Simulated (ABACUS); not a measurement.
## Ga: geometry relaxation (part 1 of 2)

- system: Ga (2 atoms in the cell)
- method: Kohn-Sham DFT of a periodic cell, PBE, PseudoDojo NC SR 0.4.1 PBE standard (ABACUS 3.10.1)

The structure derives from a Materials Project entry. The run did not end well. It belongs to a series of runs on one base structure; here: strain_along_c = -0.03.

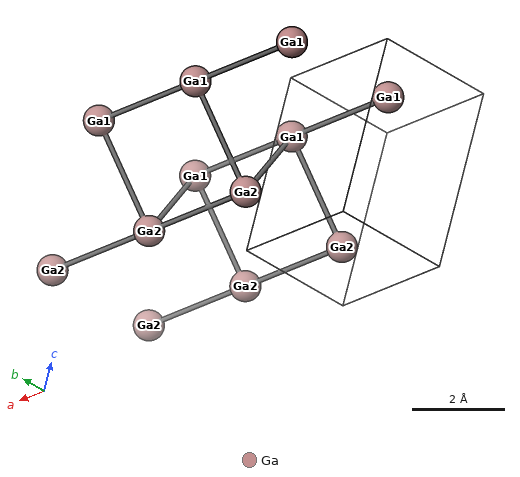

The structure as given in the input (ball-and-stick view of the cell of the calculation, repeated 3 × 2 × 1, seen at an oblique angle; atoms are numbered from 1 in the order of the input).

## Input file
```python
"""Relaxation by an ASE optimiser with ABACUS as a small file-based calculator."""
import re
import subprocess
import numpy as np
from ase.calculators.calculator import Calculator, all_changes
from ase.io import read
from ase.optimize import FIRE
from ase.stress import full_3x3_to_voigt_6_stress
from ase.units import Bohr, GPa

atoms = read("Ga.xyz")
atoms = atoms[(-atoms.numbers).argsort(kind="stable")]  # ABACUS lists atoms element by element
pseudo = {'Ga': 'Ga.upf'}
orbital = {}
magmoms = None
kmesh = [7, 6, 5]
params = {
    'suffix': 'Ga',
    'calculation': 'scf',
    'basis_type': 'pw',
    'pseudo_dir': './',
    'symmetry': 1,
    'dft_functional': 'pbe',
    'ecutwfc': 81,
    'pseudo_rcut': 7,
    'nspin': 1,
    'nbands': 17,
    'ks_solver': 'dav',
    'smearing_method': 'fd',
    'smearing_sigma': 0.00367493,
    'scf_thr': 1e-08,
    'scf_nmax': 100,
    'mixing_type': 'broyden',
    'mixing_beta': 0.7,
    'cal_force': 1,
    'cal_stress': 1,
    'kpar': 4,
}


def write_input(atoms):
    symbols = atoms.get_chemical_symbols()
    elements = list(dict.fromkeys(symbols))
    lines = ["ATOMIC_SPECIES"] + [f"{e} {atoms.get_masses()[symbols.index(e)]:.4f} {pseudo[e]}" for e in elements]
    if orbital:
        lines += ["", "NUMERICAL_ORBITAL"] + [orbital[e] for e in elements]
    lines += ["", "LATTICE_CONSTANT", f"{1 / Bohr:.10f}", "", "LATTICE_VECTORS"]
    lines += [" ".join(f"{x:.10f}" for x in v) for v in atoms.cell]
    lines += ["", "ATOMIC_POSITIONS", "Direct"]
    for e in elements:
        lines += ["", e, "0.0", str(symbols.count(e))]
        for i, p in enumerate(atoms.get_scaled_positions(wrap=False)):
            if symbols[i] == e:
                mag = "" if magmoms is None else " mag " + " ".join(str(x) for x in (magmoms[i] if isinstance(magmoms[i], list) else [magmoms[i]]))
                lines.append(" ".join(f"{x:.10f}" for x in p) + " 1 1 1" + mag)
    open("STRU", "w").write("\n".join(lines) + "\n")
    open("KPT", "w").write("K_POINTS\n0\nGamma\n%d %d %d 0 0 0\n" % tuple(kmesh))
    open("INPUT", "w").write("INPUT_PARAMETERS\n" + "".join(f"{k:<20s}{v}\n" for k, v in params.items()))


class Abacus(Calculator):
    implemented_properties = ["energy", "free_energy", "forces", "stress"]

    def calculate(self, atoms=None, properties=("energy",), system_changes=all_changes):
        super().calculate(atoms, properties, system_changes)
        write_input(self.atoms)
        subprocess.run(['mpirun', '-np', '4', 'abacus'], check=True)
        log = open("OUT.Ga/running_scf.log").read()
        if "charge density convergence is achieved" not in log:
            raise RuntimeError("SCF not converged")
        rows = lambda title, n: np.array([l.split()[-3:] for l in log.split(title)[-1].split("\n")[2:2 + n]], float)
        energy = float(re.findall(r"FINAL_ETOT_IS (\S+)", log)[-1])
        stress = -rows("TOTAL-STRESS", 3) / 10 * GPa  # ABACUS prints kbar, compression positive
        self.results = dict(energy=energy, free_energy=energy, forces=rows("TOTAL-FORCE", len(self.atoms)), stress=full_3x3_to_voigt_6_stress(stress))


atoms.calc = Abacus()
opt = FIRE(atoms, logfile="opt.log", trajectory="relax.traj")
print("optimiser converged:", opt.run(fmax=0.01, steps=60))
```

## File Ga.xyz
```
2
Lattice="2.7699358921 0.0000000000 0.0252057790 0.0000000000 3.2816087900 0.0000000000 -1.3031281656 0.0000000000 3.8705649810" Properties=species:S:1:pos:R:3 pbc="T T T"
Ga    -0.6308030492      2.4612065925      2.9843733656
Ga     2.0976107757      0.8204021975      0.9113973944
```

## File INPUT
```
INPUT_PARAMETERS
suffix              Ga
calculation         scf
basis_type          pw
pseudo_dir          ./
symmetry            1
dft_functional      pbe
ecutwfc             81
pseudo_rcut         7
nspin               1
nbands              17
ks_solver           dav
smearing_method     fd
smearing_sigma      0.00367493
scf_thr             1e-08
scf_nmax            100
mixing_type         broyden
mixing_beta         0.7
cal_force           1
cal_stress          1
kpar                4
```

## File STRU
```
ATOMIC_SPECIES
Ga 69.7230 Ga.upf

LATTICE_CONSTANT
1.8897261258

LATTICE_VECTORS
2.7699358921 0.0000000000 0.0252057790
0.0000000000 3.2816087900 0.0000000000
-1.3031281656 0.0000000000 3.8705649810

ATOMIC_POSITIONS
Direct

Ga
0.0
2
0.1363211776 0.7500000000 0.7679473006 1 1 1
0.8636788224 0.2500000000 0.2320526994 1 1 1
```

## File KPT
```
K_POINTS
0
Gamma
7 6 5 0 0 0
```

Machine: 4 threads of Intel Xeon @ 2.50GHz (Skylake/Cascade Lake), 12 GiB of memory available, shared host.

Run as:
```bash
OMP_NUM_THREADS=1 python run_abacus.py > log
```

## What the program printed
```
ABACUS v3.10.1

               Atomic-orbital Based Ab-initio Computation at UStc

 ------------------------------------------------------------------------------------

 READING GENERAL INFORMATION
                           global_out_dir = OUT.Ga/
                           global_in_card = INPUT
                               pseudo_dir = ./
                              orbital_dir =
                                    DSIZE = 4
                                    GSIZE = 1

 READING UNITCELL INFORMATION
                                    ntype = 1
                  lattice constant (Bohr) = 1.88973
              lattice constant (Angstrom) = 1

 READING ATOM TYPE 1
                               atom label = Ga
                      L=0, number of zeta = 1
                      L=1, number of zeta = 1
                      L=2, number of zeta = 1
             number of atom for this type = 2

                        TOTAL ATOM NUMBER = 2
DIRECT COORDINATES
    atom                   x                   y                   z     mag                  vx                  vy                  vz
taud_Ga1            0.1363211776        0.7500000000        0.7679473006  0.0000        0.0000000000        0.0000000000        0.0000000000
taud_Ga2            0.8636788224        0.2500000000        0.2320526994  0.0000        0.0000000000        0.0000000000        0.0000000000

                          Volume (Bohr^3) = 238.153
                             Volume (A^3) = 35.2906

 Lattice vectors: (Cartesian coordinate: in unit of a_0)
             +2.76994                  +0          +0.0252058
                   +0            +3.28161                  +0
             -1.30313                  +0            +3.87056
 Reciprocal vectors: (Cartesian coordinate: in unit of 2 pi/a_0)
            +0.359917                  -0           +0.121175
                   -0           +0.304729                  -0
          -0.00234384                  -0           +0.257571
 The esolver type has been set to : ksdft_pw

                PAO radial cut off (Bohr) = 7

 Read in pseudopotential file is Ga.upf
                     pseudopotential type = NC
          exchange-correlation functional = PBE
                 nonlocal core correction = 1
                        valence electrons = 13
                                     lmax = 2
                           number of zeta = 3
                     number of projectors = 6
                           L of projector = 0
                           L of projector = 0
                           L of projector = 1
                           L of projector = 1
                           L of projector = 2
                           L of projector = 2
     initial pseudo atomic orbital number = 18

 SETUP THE ELECTRONS NUMBER
            electron number of element Ga = 13
      total electron number of element Ga = 26
            AUTOSET number of electrons:  = 26
                           occupied bands = 13
                                   NBANDS = 17
                                   NLOCAL = 18

%%%%%%%%%%%%%%%%%%%%%%%%%%%%%%%%%%%%%%%%%%%%%%%%%%%%%%%%%%%%%%%%%%%%%%%%%%%%%%%%%%%%%%%%%%%%%%%%%%%%%%%%%%
 Warning: the number of valence electrons in pseudopotential > 3 for Ga: [Ar] 3d10 4s2 4p1
 Pseudopotentials with additional electrons can yield (more) accurate outcomes, but may be less efficient.
 If you're confident that your chosen pseudopotential is appropriate, you can safely ignore this warning.
%%%%%%%%%%%%%%%%%%%%%%%%%%%%%%%%%%%%%%%%%%%%%%%%%%%%%%%%%%%%%%%%%%%%%%%%%%%%%%%%%%%%%%%%%%%%%%%%%%%%%%%%%%

 SETUP THE PLANE WAVE BASIS
 energy cutoff for charge/potential (unit:Ry) = 324
            fft grid for charge/potential = [ 30, 36, 45 ]
                        fft grid division = [ 1, 1, 1 ]
        big fft grid for charge/potential = [ 30, 36, 45 ]
                                     nbxx = 48600
                                     nrxx = 48600

 SETUP PLANE WAVES FOR CHARGE/POTENTIAL
                    number of plane waves = 23443
                         number of sticks = 835

 PARALLEL PW FOR CHARGE/POTENTIAL
     PROC   COLUMNS(POT)             PW
        1            835          23443
 --------------- sum -------------------
        1            835          23443
                            number of |g| = 6117
                                  max |g| = 29.3073
                                  min |g| = 0

----------- Double Check Mixing Parameters Begin ------------
mixing_type: broyden
mixing_beta: 0.7
mixing_gg0: 1
mixing_gg0_min: 0.1
mixing_ndim: 8
----------- Double Check Mixing Parameters End ------------

 LATTICE VECTORS: (CARTESIAN COORDINATE: IN UNIT OF A0)
             +2.76994                  +0          +0.0252058
                   +0            +3.28161                  +0
             -1.30313                  +0            +3.87056
                       right hand lattice = 1
                                   NORM_A = 2.77005
                                   NORM_B = 3.28161
                                   NORM_C = 4.08404
                           ALPHA (DEGREE) = 90
                           BETA  (DEGREE) = 108.086
                           GAMMA (DEGREE) = 90

 The lattice vectors have been changed (STRU_SIMPLE.cif)

(for optimal symmetric configuration:)
                             BRAVAIS TYPE = 12
                     BRAVAIS LATTICE NAME = 12. Monoclinic P (simple)
                                    ibrav = 12
                                    IBRAV = 12
                                  BRAVAIS = SIMPLE MONOLINIC CELL
                       LATTICE CONSTANT A = 4.16276
                                B/A RATIO = 0.788326
                                C/A RATIO = 1.86608
                                COS(BETA) = -0.94308
Original cell was already a primitive cell.
                        ROTATION MATRICES = 4
              PURE POINT GROUP OPERATIONS = 2
                   SPACE GROUP OPERATIONS = 4
                                       C2 = 0
                                       C3 = 0
                                       C4 = 0
                                       C6 = 0
                                       S1 = 0
                                       S3 = 0
                                       S4 = 0
                                       S6 = 0
                              POINT GROUP = S_2
                                       C2 = 1
                                       C3 = 0
                                       C4 = 0
                                       C6 = 0
                                       S1 = 1
                                       S3 = 0
                                       S4 = 0
                                       S6 = 0
               POINT GROUP IN SPACE GROUP = C_2h

 SETUP K-POINTS
                                    nspin = 1
                   Input type of k points = Monkhorst-Pack(Gamma)
                                   nkstot = 210
                       right hand lattice = 1
(for reciprocal lattice: )
                             BRAVAIS TYPE = 12
                     BRAVAIS LATTICE NAME = 12. Monoclinic P (simple)
                                    ibrav = 12
                       right hand lattice = 1
(for k-lattice: )
                             BRAVAIS TYPE = 12
                     BRAVAIS LATTICE NAME = 12. Monoclinic P (simple)
                                    ibrav = 12
                       right hand lattice = 1
                        ROTATION MATRICES = 4
                               nkstot_ibz = 72
K-POINTS REDUCTION ACCORDING TO SYMMETRY
     IBZ    DIRECT_X    DIRECT_Y    DIRECT_Z  WEIGHT  ibz2bz
       1  0.00000000  0.00000000  0.00000000  0.0048       0
       2  0.14285714  0.00000000  0.00000000  0.0095       1
       3  0.28571429  0.00000000  0.00000000  0.0095       2
       4  0.42857143  0.00000000  0.00000000  0.0095       3
       5  0.00000000  0.16666667  0.00000000  0.0095       7
       6  0.14285714  0.16666667  0.00000000  0.0190       8
       7  0.28571429  0.16666667  0.00000000  0.0190       9
       8  0.42857143  0.16666667  0.00000000  0.0190      10
       9  0.00000000  0.33333333  0.00000000  0.0095      14
      10  0.14285714  0.33333333  0.00000000  0.0190      15
      11  0.28571429  0.33333333  0.00000000  0.0190      16
      12  0.42857143  0.33333333  0.00000000  0.0190      17
      13  0.00000000  0.50000000  0.00000000  0.0048      21
      14  0.14285714  0.50000000  0.00000000  0.0095      22
      15  0.28571429  0.50000000  0.00000000  0.0095      23
      16  0.42857143  0.50000000  0.00000000  0.0095      24
      17  0.00000000  0.00000000  0.20000000  0.0095      42
      18  0.14285714  0.00000000  0.20000000  0.0095      43
      19  0.28571429  0.00000000  0.20000000  0.0095      44
      20  0.42857143  0.00000000  0.20000000  0.0095      45
      21  0.42857143  0.00000000 -0.20000000  0.0095      46
      22  0.28571429  0.00000000 -0.20000000  0.0095      47
      23 -0.14285714  0.00000000  0.20000000  0.0095      48
      24  0.00000000  0.16666667  0.20000000  0.0190      49
      25  0.14285714  0.16666667  0.20000000  0.0190      50
      26  0.28571429  0.16666667  0.20000000  0.0190      51
      27  0.42857143  0.16666667  0.20000000  0.0190      52
      28  0.42857143  0.16666667 -0.20000000  0.0190      53
      29  0.28571429  0.16666667 -0.20000000  0.0190      54
      30 -0.14285714  0.16666667  0.20000000  0.0190      55
[... 42 further k points ...]

                               nkstot now = 72
[... K-POINTS DIRECT COORDINATES: 72 rows ...]

           k-point number in this process = 18
       minimum distributed K point number = 18
[... stars of the k points ...]

[... K-POINTS CARTESIAN COORDINATES: 18 rows ...]

[... K-POINTS DIRECT COORDINATES: 18 rows ...]

 SETUP PLANE WAVES FOR WAVE FUNCTIONS
     energy cutoff for wavefunc (unit:Ry) = 81
              fft grid for wave functions = [ 30, 36, 45 ]
                    number of plane waves = 3731
                         number of sticks = 243

 PARALLEL PW FOR WAVE FUNCTIONS
     PROC   COLUMNS(POT)             PW
        1            243           3731
 --------------- sum -------------------
        1            243           3731

 SETUP NONLOCAL PSEUDOPOTENTIALS IN PLANE WAVE BASIS
 Ga non-local projectors:
 projector 1 L=0
 projector 2 L=0
 projector 3 L=1
 projector 4 L=1
 projector 5 L=2
 projector 6 L=2
      TOTAL NUMBER OF NONLOCAL PROJECTORS = 36

 Init Non-Local PseudoPotential table :
 Init Non-Local-Pseudopotential done.

                                     npwx = 2950
```

Hardware: the PBE relaxation behind this (2 atoms in its input) was stopped at its time limit on 4 MPI ranks of Intel Xeon Platinum 8259CL (Skylake/Cascade Lake).
